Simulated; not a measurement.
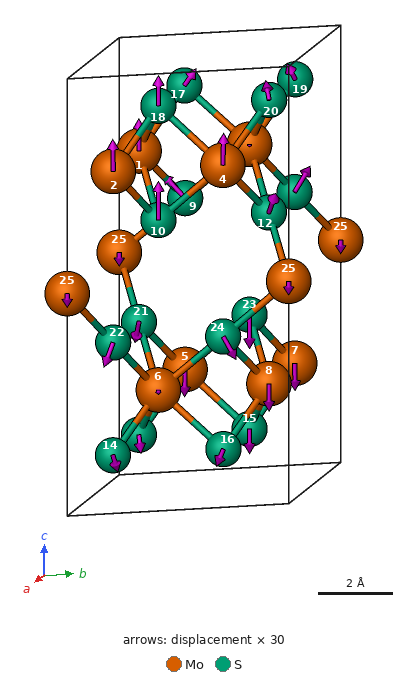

This is a relaxation of a defect cell of composition Mo9S16 (cell charge +3). The starting structure is drawn; purple arrows show the displacements, magnified 30 times.

A ball-and-stick model of the cell of the calculation, seen slightly off an axis.

Case: Mo interstitial, charge +3, atoms relaxed at the host's cell.

All numbers below come from DFT PBE+D3(BJ), scalar-relativistic, plane waves, PAW.

Input
```yaml
crystal:
  lattice:
    - [3.1492851962, -5.4547219672, 0.0]
    - [-6.2985703922, -1.0e-10, 0.0]
    - [0.0, 0.0, -12.0938541965]
  atoms:
    - { symbol: Mo, position: [0.3367656625, 0.1683828312, 0.7677248656] }
    - { symbol: Mo, position: [0.8316171688, 0.1683828312, 0.7677248656] }
    - { symbol: Mo, position: [0.3333333333, 0.6666666667, 0.768541403] }
    - { symbol: Mo, position: [0.8316171688, 0.6632343375, 0.7677248656] }
    - { symbol: Mo, position: [0.1683576347, 0.3367152694, 0.2473035635] }
    - { symbol: Mo, position: [0.6666666667, 0.3333333333, 0.247484259] }
    - { symbol: Mo, position: [0.1683576347, 0.8316423653, 0.2473035635] }
    - { symbol: Mo, position: [0.6632847306, 0.8316423653, 0.2473035635] }
    - { symbol: S, position: [0.1685956989, 0.3371913979, 0.6391793382] }
    - { symbol: S, position: [0.6666666667, 0.3333333333, 0.636260954] }
    - { symbol: S, position: [0.1685956989, 0.8314043011, 0.6391793382] }
    - { symbol: S, position: [0.6628086021, 0.8314043011, 0.6391793382] }
    - { symbol: S, position: [0.3339627817, 0.1669813908, 0.1185002843] }
    - { symbol: S, position: [0.8330186092, 0.1669813908, 0.1185002843] }
    - { symbol: S, position: [0.3333333333, 0.6666666667, 0.1175076752] }
    - { symbol: S, position: [0.8330186092, 0.6660372183, 0.1185002843] }
    - { symbol: S, position: [0.1665649543, 0.3331299085, 0.8969162857] }
    - { symbol: S, position: [0.6666666667, 0.3333333333, 0.8974658643] }
    - { symbol: S, position: [0.1665649543, 0.8334350457, 0.8969162857] }
    - { symbol: S, position: [0.6668700915, 0.8334350457, 0.8969162857] }
    - { symbol: S, position: [0.3355774268, 0.1677887134, 0.3761993553] }
    - { symbol: S, position: [0.8322112866, 0.1677887134, 0.3761993553] }
    - { symbol: S, position: [0.3333333333, 0.6666666667, 0.3787693725] }
    - { symbol: S, position: [0.8322112866, 0.6644225732, 0.3761993553] }
    - { symbol: Mo, position: [0.0, 0.0, 0.5088070874], spin: 2.0 }
  host:
    lattice:
      - [3.1492851961, 0.0, 0.0]
      - [-1.5746425981, 2.7273609836, 0.0]
      - [0.0, 0.0, 12.0938541965]
    atoms:
      - { symbol: Mo, position: [0.6666666667, 0.3333333333, 0.249781532] }
      - { symbol: Mo, position: [0.3333333333, 0.6666666667, 0.750218468] }
      - { symbol: S, position: [0.3333333333, 0.6666666667, 0.3792570582] }
      - { symbol: S, position: [0.6666666667, 0.3333333333, 0.8796933298] }
      - { symbol: S, position: [0.3333333333, 0.6666666667, 0.1203066702] }
      - { symbol: S, position: [0.6666666667, 0.3333333333, 0.6207429418] }
total_charge: 3
basis:
  ecutwfc: 420
  xc_grid: 2
kpoints:
  mp_grid: { grid: [3, 3, 2], shift: [0.0, 0.0, 0.5] }
hamiltonian:
  xc: pbe
  dispersion: d3bj
scf:
  occupations: { method: gaussian, width: 0.01 }
output:
  forces: true
  stress: false
  eigenvalues: true
  populations: true
  charged_corrections:
    defect_position: [0.0, 0.0, 0.69230769]
    epsilon: [[15.7257, 0.0, 0.0], [0.0, 15.7257, 0.0], [0.0, 0.0, 7.2029]]
magnetization:
  spin_polarized: true
relax:
  adjacent_minimum: "off"
  f_tol: 0.025
  max_steps: 45
```

Command:
```bash
dft run input.yaml --threads 4 --pin off --max-ram 10240MiB --backend cpu --events-out ev --progress --plain --runs-dir out
```

Question: What happened in the run?

Answer: After 3 accepted moves (4 points after the start) the energy has fallen by 18.0 meV per cell of the calculation. Largest force component: 0.15 eV/Å at the start, 0.0024 eV/Å at the end. 1 step only repeated the SCF at the same geometry. S10 moves most: 0.036 Å along +c. By element the largest moves are S 0.036 Å, Mo 0.030 Å. The cell doesn't change. Among the contacts that change: S11–Mo25 2.423 → 2.430 Å, Mo3–S17 2.392 → 2.396 Å, S21–Mo25 2.434 → 2.430 Å. The run took 100 s on 4 threads of Arm Neoverse V2, on a shared host, peak memory 1.4 GiB.

Limits of the set-up: the periodic images lie only 6.3 Å apart, so the values are limited by the cell's size; the cell is charged, on a uniform background, and energies carry no finite-size correction.
